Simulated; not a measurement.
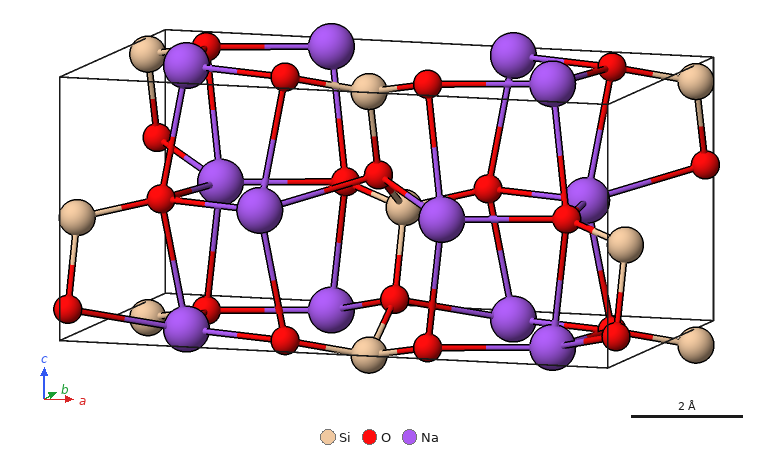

An orthographic ball-and-stick view of the structure, slightly off an axis. Thin lines show the conventional unit cell, with boundary atoms drawn in all their periodic places. Cell: a = 10.42 Å, b = 6.02 Å, c = 4.81 Å, α = 90.00°, β = 90.00°, γ = 90.00°.

Provenance: a structure as deposited in the Crystallography Open Database, scaled to 99.8 % of the listed volume; not relaxed. It went into a calculation with the program.

Question: What can be read from this drawing?

Answer: Chemical formula Na2SiO3. It is base-centred orthorhombic, space group Cmc2_1 (No. 36). Cell content: 8 Na, 4 Si, 12 O, that is 4 formula units. Si bonds to four O in a distorted tetrahedral arrangement at about 1.6 to 1.7 Å. The neighbours of Na are five O in a distorted trigonal bipyramidal arrangement at about 2.3 to 2.5 Å. O takes two kinds of site: 8b with four Na and one Si in a distorted trigonal bipyramidal arrangement (about 2.3 to 2.5 Å to Na, 1.6 Å to Si); 4a with two Si and two Na (about 1.7 Å to Si, 2.4 Å to Na). With all bonds counted the structure is a three-dimensional framework. Leaving out the bonds to Na, what remains is SiO3 chains along [001].

The numbers come from DFT, PAW plane waves, r2SCAN, using an energy cutoff of 500 eV, k-points about 0.26 Å⁻¹ apart, Fermi-Dirac smearing of 0.1 eV, no spin polarisation.

Question: What is the electronic character?

Answer: An insulator at this level, with a gap of 4.75 eV on the k-mesh.

Question: What are the atomic charges by Bader's partition?

Answer: Na +0.88 e; Si +3.32 e; O -1.71 to -1.68 e.

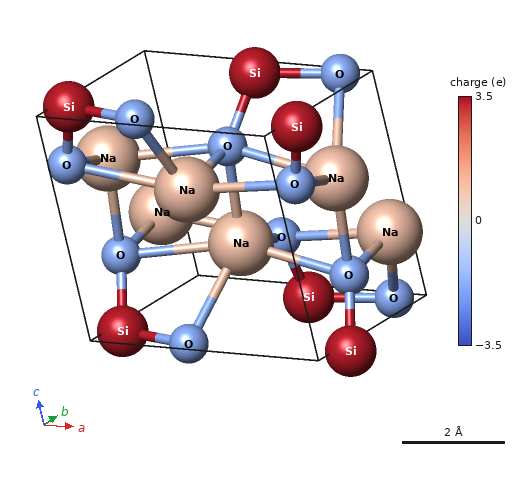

The atoms coloured by those charges. The run's cell of 12 atoms is drawn in a reduced setting, so axes and origin can differ from the first picture.

Question: Is this an equilibrium geometry for the method given?

Answer: No. The largest force is 2.28 eV/Å, on Si. The pressure is 3.8 GPa. The stress isn't hydrostatic: its largest component is 7.6 GPa in size.

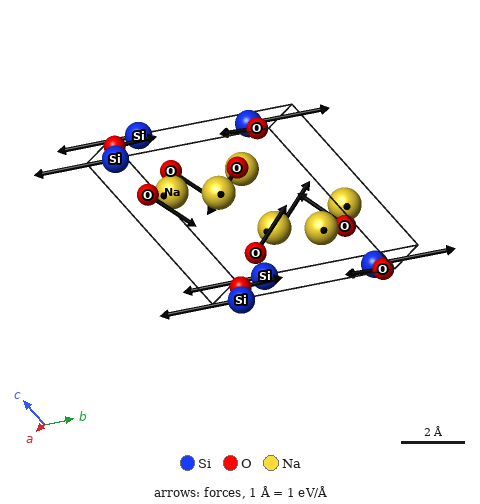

The forces as arrows. The run's cell of 12 atoms is drawn in a reduced setting, so axes and origin can differ from the first picture.

Timing: the run behind this (12 atoms in its input) took 3.5 min (wall time) on one thread (processor not recorded). The program was a development build.
